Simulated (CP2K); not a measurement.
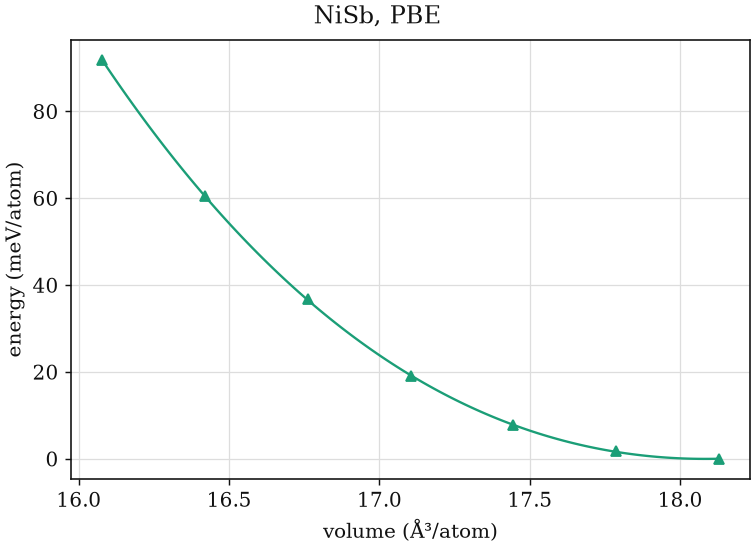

The picture above shows the energy against volume for NiSb, space group P6_3/mmc (No. 194).

Structure:
```
CELL_PARAMETERS angstrom
3.92800 0.00000 0.00000
-1.96400 3.40175 0.00000
0.00000 0.00000 5.12000
ATOMIC_POSITIONS crystal
Sb 0.66667 0.33333 0.75000
Sb 0.33333 0.66667 0.25000
Ni 0.00000 0.00000 0.50000
Ni 0.00000 0.00000 0.00000
```

Computed with CP2K 2026.2: DFT in Gaussian orbitals with a plane-wave density, collinear spins; energies at scaled volumes of the given cell, shape and fractions fixed, counted from the fit's minimum, third-order Birch-Murnaghan fit. Level: PBE, collinear spin.

```tsv
setting	value
k mesh	8×8×5
occupations	Fermi–Dirac
smearing width	0.05 eV
potentials	GTH PBE with UZH TZVP basis
density cutoff	8844 eV
program settings	ngrids 4, basis sets Sb TZVP-MOLOPT-PBE-GTH-q5, basis sets Ni TZVP-MOLOPT-PBE-GTH-q18, cutoff ry 650 Ry, rel cutoff ry 60 Ry
```

From this curve and the settings, what does the calculation give for the pressure at the same points?

The pressure falls from 16.56 GPa at volume 16.08 Å³/atom to −0.44 GPa at 18.13 Å³/atom, and changes sign near 18.06 Å³/atom.

```json
{"volume (Å³/atom)": "16.08", "pressure (GPa)": "16.56"}
{"volume (Å³/atom)": "16.42", "pressure (GPa)": "12.84"}
{"volume (Å³/atom)": "16.76", "pressure (GPa)": "9.52"}
{"volume (Å³/atom)": "17.10", "pressure (GPa)": "6.60"}
{"volume (Å³/atom)": "17.45", "pressure (GPa)": "3.98"}
{"volume (Å³/atom)": "17.79", "pressure (GPa)": "1.65"}
{"volume (Å³/atom)": "18.13", "pressure (GPa)": "-0.44"}
```

Note: the fit and the printed pressures may not fully agree, or the minimum may lie near the end of the range; the atomic fractions, and in a volume scan the shape, are frozen while scaling, which makes layered, chain and framework solids too stiff.

The PBE equation of state behind this (4 atoms in its input) took 28 min of wall time on one thread of Intel Xeon at 2.7 GHz. The host was shared with other jobs, which can slow a run.
